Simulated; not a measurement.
# Ta2N: one change and its effect

System: Ta2N (C2, 9 atoms in the cell).
Method of run 1: DFT PBEsol, scalar-relativistic, plane waves, PAW, no spin polarisation.

The structure derives from a Materials Project entry. Text and figures count atoms from 1; the logs count them from 0 in places.

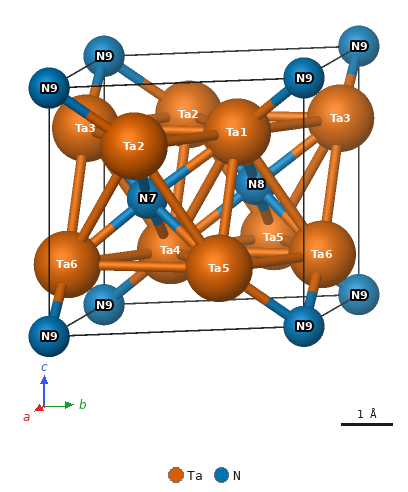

Figure 1. The structure as given in the input (ball-and-stick view of the cell of the calculation, seen slightly off an axis; atoms are numbered from 1 in the order of the input). An atom can appear more than once, as a periodic image. Near neighbours in the periodic cell (some may lie outside the picture): Ta has 3 N at 2.08 to 2.22 Å and 12 Ta at 3.00 to 3.04 Å; N has 6 Ta at 2.08 to 2.22 Å.

## Input, run 1
```yaml
crystal:
  lattice:
    - [5.2640975886, 0.0, 0.0]
    - [-2.6320487943, 4.5588422398, 0.0]
    - [0.0, 0.0, 4.9126024056]
  atoms:
    - { symbol: Ta, position: [0.6668041045, 0.6668041045, 0.7527922812] }
    - { symbol: Ta, position: [0.0, 0.3331958955, 0.7527922812] }
    - { symbol: Ta, position: [0.3331958955, 0.0, 0.7527922812] }
    - { symbol: Ta, position: [0.3331958955, 0.3331958955, 0.2472077188] }
    - { symbol: Ta, position: [1.0, 0.6668041045, 0.2472077188] }
    - { symbol: Ta, position: [0.6668041045, 0.0, 0.2472077188] }
    - { symbol: "N", position: [0.6556989697, 0.3113979395, 0.5] }
    - { symbol: "N", position: [0.3333333333, 0.6666666667, 0.5] }
    - { symbol: "N", position: [0.0, 0.0, 0.0] }
basis:
  ecutwfc: 420
kpoints:
  mp_grid: { grid: [12, 12, 8] }
hamiltonian:
  xc: pbesol
scf:
  occupations: { method: gaussian, width: 0.15 }
output:
  forces: true
  stress: true
  eigenvalues: true
```

Command:
```bash
dft run input.yaml --threads 2 --pin off --max-ram 5120MiB --backend cpu --events-out ev --progress --plain --runs-dir out
```

Hardware: 2 threads of Intel Xeon (Sapphire Rapids), 32 GiB of memory available, shared host.

## Output, shortened to warnings, some set-up lines, iterations and results (run 1)
```
Basis set: ecut = 420 eV, 2303 PW (Γ), exchange–correlation on 72×72×72 points (8 copies of the dense FFT grid, shifted against one another)
Symmetry: 2 space group operations
k-points: 320 of 1152 (time reversal used)
Initial density: superposition of atomic densities (neutral atoms: chi_scale 0, normalization atom), corrected by the library's trained network
[...]
SCF iter   1: F=—  HF=-59983.881672 eV  |F-HF|=—  |Δ(HF+E_count)|=         —  Δρ=9.67e-3  dr2=9.41e-2  ethr=1.77e-3  ⟨swp⟩=6.1  Hψ=70210  notcnv=0
SCF iter   2: F=—  HF=-59983.863682 eV  |F-HF|=—  |Δ(HF+E_count)|=   1.80e-2  Δρ=3.96e-3  dr2=1.78e-2  ethr=1.01e-4  ⟨swp⟩=2.0  Hψ=26068  notcnv=0  defer=1
SCF iter   3: F=—  HF=-59983.861441 eV  |F-HF|=—  |Δ(HF+E_count)|=   2.24e-3  Δρ=1.89e-3  dr2=5.13e-3  ethr=1.91e-5  ⟨swp⟩=1.1  Hψ=17226  notcnv=0  defer=1
SCF iter   4: F=—  HF=-59983.860240 eV  |F-HF|=—  |Δ(HF+E_count)|=   1.20e-3  Δρ=2.73e-4  dr2=1.15e-4  ethr=5.51e-6  ⟨swp⟩=2.0  Hψ=20604  notcnv=0  defer=1
SCF iter   5: F=—  HF=-59983.860216 eV  |F-HF|=—  |Δ(HF+E_count)|=   2.34e-5  Δρ=1.21e-4  dr2=1.62e-5  ethr=1.24e-7  ⟨swp⟩=2.0  Hψ=24487  notcnv=0  defer=1
SCF iter   6: F=—  HF=-59983.860222 eV  |F-HF|=—  |Δ(HF+E_count)|=   5.87e-6  Δρ=2.63e-5  dr2=7.37e-7  ethr=1.74e-8  ⟨swp⟩=2.0  Hψ=24434  notcnv=0  defer=1
SCF iter   7: F=-59983.860222 eV  HF=-59983.860222 eV  |F-HF|=5.29e-8  |Δ(HF+E_count)|=   1.17e-7  Δρ=6.91e-6  dr2=7.75e-8  ethr=1.08e-10  ⟨swp⟩=12.1  Hψ=73641  notcnv=0
SCF 1 converged in 7 iterations: F = -59983.860222 eV  dr2 = 7.75e-8
SCF converged after 7 iterations
Free energy (F): -59983.860222 eV
Harris-Foulkes:  -59983.860222 eV  (|F-HF|=5.29e-8)
Internal energy: -59983.826828 eV  (E = F + TS)
E sigma→0 (E₀):  -59983.843525 eV
Entropy (-TS):   -0.033394 eV (-3.710 meV/atom)
Fermi energy:    20.089273 eV
--- Per-component energies (eV) ---
  E_band       = -480.354188
  E_kinetic    = 2602.972763
  E_local      = -3595.420598  (includes V_loc(G=0)·N_el)
  E_nonlocal   = 240.011046
  E_hartree    = 1241.814854
  E_xc         = -1486.868501
  E_vxc        = -1459.280446  (∫ρ·V_xc dr)
  E_paw        = -50005.011293  (= ΣΔE_a)
  E_vpaw       = -752.266991  (= ΣTr[D̂ρ^β])
  E_aug_tail   = 0.001229  (compensation charges beyond the density's cutoff)
  E_ewald      = -8982.692504
  E_core_change = 1.366175  (= ΣΔE_core)
  E_smearing   = -0.033394  (= −TS)
  E_closure    = 0.000000  (closes the sum)
  Σ components = -59983.860222   (vs F -59983.860222, Δ=0.00e0)
--- Forces (eV/Å), atoms counted from 1 ---
  atom   1  Ta     0.14823366    -0.27250477    -0.22905756
  atom   2  Ta     0.01991931    -0.06375958    -0.00608161
  atom   3  Ta    -0.18821528    -0.42158441     0.34543225
  atom   4  Ta    -0.01991931    -0.06375958     0.00608161
  atom   5  Ta    -0.14823366    -0.27250477     0.22905756
  atom   6  Ta     0.18821528    -0.42158441    -0.34543225
  atom   7  N      0.00000000     1.76778837     0.00000000
  atom   8  N      0.00000000    -0.11656950     0.00000000
  atom   9  N      0.00000000    -0.13552363     0.00000000
  max |Σ_I F_I| component: 2.29e-6 eV/Å
--- Stress (GPa, compression-positive) ---
        0.701844       0.000000      -0.259227
        0.000000      -0.062702       0.000000
       -0.259227       0.000000       0.354900
  P = ⅓ Tr σ = 0.3313 GPa (3.313 kbar)
```

Run 2 used a changed input.

## The two runs side by side

| quantity | run 1 | run 2 |
| --- | --- | --- |
| outcome | converged | converged |
| free energy per atom (eV) | −6664.8734 | −6664.8456 |
| energy per atom, smearing taken to zero (eV) | −6664.8715 | −6664.8438 |
| gap on the mesh (eV) | 0.00 | 0.00 |
| pressure (GPa) | 0.33 | 1.41 |
| largest force (eV/Å) | 1.768 | 3.340 |
| SCF iterations | 7 | 8 |
| irreducible k-points | 320 | 320 |
| plane waves at Γ | 2303 | 2303 |
| wall time (shared host) | 59 s | 86 s |

Which change of the input explains these differences?

The change (lines with − go, lines with + come):
```diff
-    - { symbol: "N", position: [0.6556989697, 0.3113979395, 0.5] }
+    - { symbol: "N", position: [0.6886020605, 0.377204121, 0.5] }
```

With the same functional and potentials, run 2 lies 27.7 meV per atom higher. The pressure goes from 0.33 to 1.41 GPa. The largest force goes from 1.768 to 3.340 eV/Å. The SCF takes 8 iterations against 7. On the same kind of shared host run 2 took about 1.5 times as long.

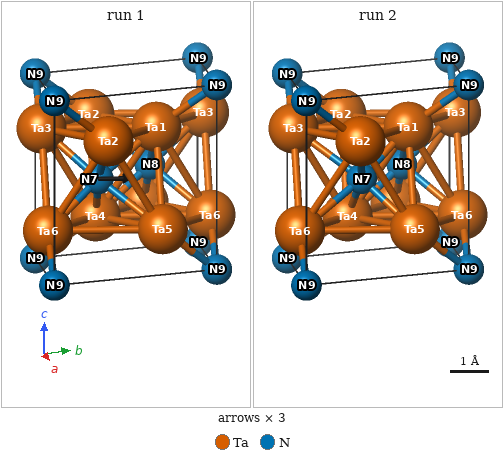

Figure 2. The two input geometries at one scale (ball-and-stick view of the cell of the calculation, seen at an oblique angle). The black arrows on the first give the shifts of the atoms relative to the cell, magnified 3 times. The atom that moves furthest is N7 (0.30 Å). Ta stays in place. The cell doesn't change. Among the contacts that change: Ta3–N7 2.081 → 2.296 Å, Ta1–N7 2.222 → 2.014 Å, Ta2–N7 2.152 → 2.159 Å.

## Output, shortened to warnings, some set-up lines, iterations and results (run 2)
```
Basis set: ecut = 420 eV, 2303 PW (Γ), exchange–correlation on 72×72×72 points (8 copies of the dense FFT grid, shifted against one another)
Symmetry: 2 space group operations
k-points: 320 of 1152 (time reversal used)
Initial density: superposition of atomic densities (neutral atoms: chi_scale 0, normalization atom), corrected by the library's trained network
[...]
SCF iter   1: F=—  HF=-59983.632602 eV  |F-HF|=—  |Δ(HF+E_count)|=         —  Δρ=9.71e-3  dr2=9.54e-2  ethr=1.77e-3  ⟨swp⟩=6.1  Hψ=70579  notcnv=0
SCF iter   2: F=—  HF=-59983.614615 eV  |F-HF|=—  |Δ(HF+E_count)|=   1.80e-2  Δρ=4.05e-3  dr2=1.92e-2  ethr=1.03e-4  ⟨swp⟩=2.0  Hψ=26005  notcnv=0
SCF iter   3: F=—  HF=-59983.612037 eV  |F-HF|=—  |Δ(HF+E_count)|=   2.58e-3  Δρ=1.89e-3  dr2=5.33e-3  ethr=2.06e-5  ⟨swp⟩=1.1  Hψ=17202  notcnv=0
SCF iter   4: F=—  HF=-59983.610753 eV  |F-HF|=—  |Δ(HF+E_count)|=   1.28e-3  Δρ=2.80e-4  dr2=1.31e-4  ethr=5.73e-6  ⟨swp⟩=2.0  Hψ=20575  notcnv=0
SCF iter   5: F=—  HF=-59983.610726 eV  |F-HF|=—  |Δ(HF+E_count)|=   2.74e-5  Δρ=1.21e-4  dr2=1.66e-5  ethr=1.40e-7  ⟨swp⟩=2.0  Hψ=24429  notcnv=0
SCF iter   6: F=—  HF=-59983.610730 eV  |F-HF|=—  |Δ(HF+E_count)|=   4.64e-6  Δρ=2.89e-5  dr2=9.57e-7  ethr=1.78e-8  ⟨swp⟩=2.0  Hψ=24419  notcnv=0
SCF iter   7: F=—  HF=-59983.610730 eV  |F-HF|=—  |Δ(HF+E_count)|=   1.72e-7  Δρ=8.85e-6  dr2=1.11e-7  ethr=1.08e-10  ⟨swp⟩=12.1  Hψ=77962  notcnv=0
SCF iter   8: F=-59983.610730 eV  HF=-59983.610730 eV  |F-HF|=2.40e-9  |Δ(HF+E_count)|=   2.46e-8  Δρ=1.94e-6  dr2=4.43e-9  ethr=1.08e-10  ⟨swp⟩=4.0  Hψ=56355  notcnv=0
SCF 1 converged in 8 iterations: F = -59983.610730 eV  dr2 = 4.43e-9
SCF converged after 8 iterations
Free energy (F): -59983.610730 eV
Harris-Foulkes:  -59983.610730 eV  (|F-HF|=2.40e-9)
Internal energy: -59983.577422 eV  (E = F + TS)
E sigma→0 (E₀):  -59983.594076 eV
Entropy (-TS):   -0.033308 eV (-3.701 meV/atom)
Fermi energy:    20.080071 eV
--- Per-component energies (eV) ---
  E_band       = -480.362661
  E_kinetic    = 2603.868673
  E_local      = -3602.972679  (includes V_loc(G=0)·N_el)
  E_nonlocal   = 240.446215
  E_hartree    = 1245.134910
  E_xc         = -1487.019362
  E_vxc        = -1459.469501  (∫ρ·V_xc dr)
  E_paw        = -50005.220592  (= ΣΔE_a)
  E_vpaw       = -752.506156  (= ΣTr[D̂ρ^β])
  E_aug_tail   = 0.001208  (compensation charges beyond the density's cutoff)
  E_ewald      = -8979.181971
  E_core_change = 1.366175  (= ΣΔE_core)
  E_smearing   = -0.033308  (= −TS)
  E_closure    = 0.000000  (closes the sum)
  Σ components = -59983.610730   (vs F -59983.610730, Δ=0.00e0)
--- Forces (eV/Å), atoms counted from 1 ---
  atom   1  Ta    -0.60067098     0.91432847     0.82364240
  atom   2  Ta     0.00356007     0.05493333     0.00718602
  atom   3  Ta     0.16847928     0.41384177    -0.38696582
  atom   4  Ta    -0.00356007     0.05493333    -0.00718602
  atom   5  Ta     0.60067098     0.91432847    -0.82364240
  atom   6  Ta    -0.16847928     0.41384177     0.38696582
  atom   7  N      0.00000000    -3.33984350     0.00000000
  atom   8  N      0.00000000     0.21724654     0.00000000
  atom   9  N      0.00000000     0.35638095     0.00000000
  max |Σ_I F_I| component: 8.89e-6 eV/Å
--- Stress (GPa, compression-positive) ---
       -0.004763       0.000000      -1.054005
        0.000000       2.732693       0.000000
       -1.054005       0.000000       1.502834
  P = ⅓ Tr σ = 1.4103 GPa (14.103 kbar)
```

For both runs: Spin–orbit coupling is left out, which matters for Ta. The cell holds an odd number of electrons but the run has no spin polarisation.
